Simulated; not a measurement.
Here is a crystal structure:

```cif
data_structure
_symmetry_space_group_name_H-M 'P 1'
_symmetry_Int_Tables_number 1
_cell_length_a 3.8120
_cell_length_b 3.8120
_cell_length_c 3.8120
_cell_angle_alpha 90.000
_cell_angle_beta 90.000
_cell_angle_gamma 90.000
_cell_volume 55.39
loop_
_atom_site_label
_atom_site_type_symbol
_atom_site_fract_x
_atom_site_fract_y
_atom_site_fract_z
_atom_site_occupancy
V1 V 0.00000 0.00000 0.00000 1
Ir1 Ir 0.00000 0.50000 0.50000 1
Ir2 Ir 0.50000 0.00000 0.50000 1
Ir3 Ir 0.50000 0.50000 0.00000 1
```

Question: Before looking at a picture, describe the arrangement of atoms.

Answer: Chemical formula VIr$_{3}$. Its lattice is primitive cubic, its space group Pm-3m (No. 221). Structure type: Cu₃Au (L1₂) type. Counting shared atoms by their share gives 1 V, 3 Ir, or 4 atoms. V is linked to twelve Ir in a cuboctahedral arrangement at 2.70 Å. The Ir atoms are each bonded to eight Ir and four V in a cuboctahedral arrangement (2.70 Å to Ir, 2.70 Å to V). The bonds build a three-dimensional framework.

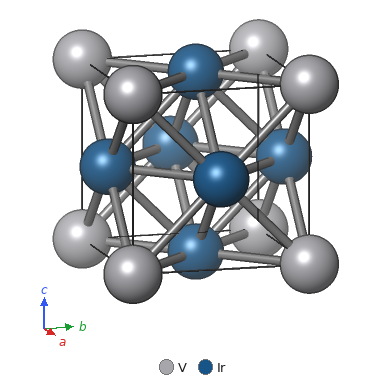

Crystal structure, ball-and-stick style, seen slightly off an axis. The wireframe shows the conventional unit cell.

It goes back to a structure as deposited in the Crystallography Open Database. Earlier steps of the study may have refined or changed the cell and positions. A calculation with the program used it as input.

At this level of theory the cell isn't at rest (compressed, at 6 GPa), so its distances can differ from those at equilibrium, the more so the softer the solid.

Timing: the run behind this (4 atoms in its input) took 2.8 min of wall time on one thread (processor not recorded). The program was a development build.
